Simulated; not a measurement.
System: AlCu₃, space group P6_3/mmc (No. 194).

Input of the run:
```
crystal:
  lattice:
    - [5.1179901058, 0.0, 0.0]
    - [-2.5589950529, 4.432309448, 0.0]
    - [0.0, 0.0, 4.153599213]
  atoms:
    - { symbol: Al, position: [0.6666666667, 0.3333333333, 0.25] }
    - { symbol: Al, position: [0.3333333333, 0.6666666667, 0.75] }
    - { symbol: Cu, position: [0.3301543638, 0.1650771819, 0.75] }
    - { symbol: Cu, position: [0.8349228181, 0.1650771819, 0.75] }
    - { symbol: Cu, position: [0.8349228181, 0.6698456362, 0.75] }
    - { symbol: Cu, position: [0.6698456362, 0.8349228181, 0.25] }
    - { symbol: Cu, position: [0.1650771819, 0.8349228181, 0.25] }
    - { symbol: Cu, position: [0.1650771819, 0.3301543638, 0.25] }
basis:
  ecutwfc: 420
kpoints:
  mp_grid: { grid: [12, 12, 8] }
hamiltonian:
  xc: lda
scf:
  occupations: { method: fermi_dirac, width: 0.15 }
output:
  eigenvalues: true
phonons:
  method: dfpt
  eigenvectors: true
```

Run as:
```bash
dft run input.yaml --threads 2 --pin off --max-ram 6144MiB --backend cpu --events-out ev --progress --plain --runs-dir out
```

Method: harmonic phonon frequencies at the zone centre with atoms at rest in the given cell, without the long-range term of polar modes, the three translations left out, imaginary frequencies are negative; plane waves with PAW datasets, Γ-centred k mesh. Level: LDA, no spin polarisation.

```json
{"setting": "wave cutoff", "value": "420 eV"}
{"setting": "k mesh", "value": "12×12×8"}
{"setting": "occupations", "value": "Fermi–Dirac"}
{"setting": "smearing width", "value": "0.15 eV"}
{"setting": "volume relative to the relaxed cell", "value": "1.02"}
{"setting": "phonon method", "value": "linear response"}
```

What does the calculation give for the zone-centre optical phonon frequencies (the three acoustic modes are left out)?

No frequency is imaginary, so the structure is stable to these displacements (zone-boundary modes weren't tested here). The highest mode lies at 307.2 cm⁻¹. The optical modes lie at 118.3 (×2), 129.1, 135.4 (×2), 141.1 (×2), 167.3, 170.4, 181.5 (×2), 189.9 (×2), 210.0, 226.3, 279.4, 292.2 (×2), 304.6 (×2), 307.2 cm⁻¹.

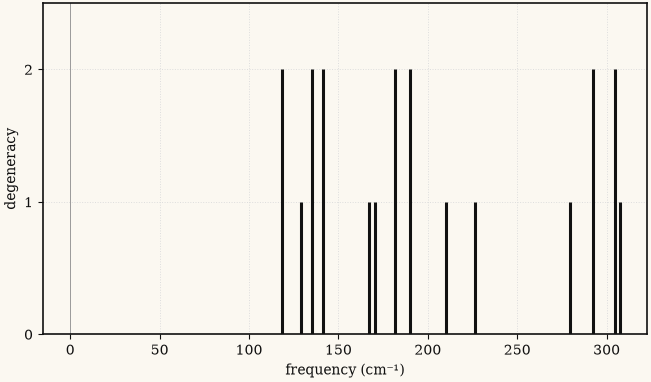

Caveats: metal sensitive to the k mesh.

Time and hardware: the LDA phonon run behind this took 22 min of wall time on 2 threads of virtual AMD Turin (Zen 5), with a peak memory of 5.2 GiB. The host was shared with other jobs. The program was a development build.
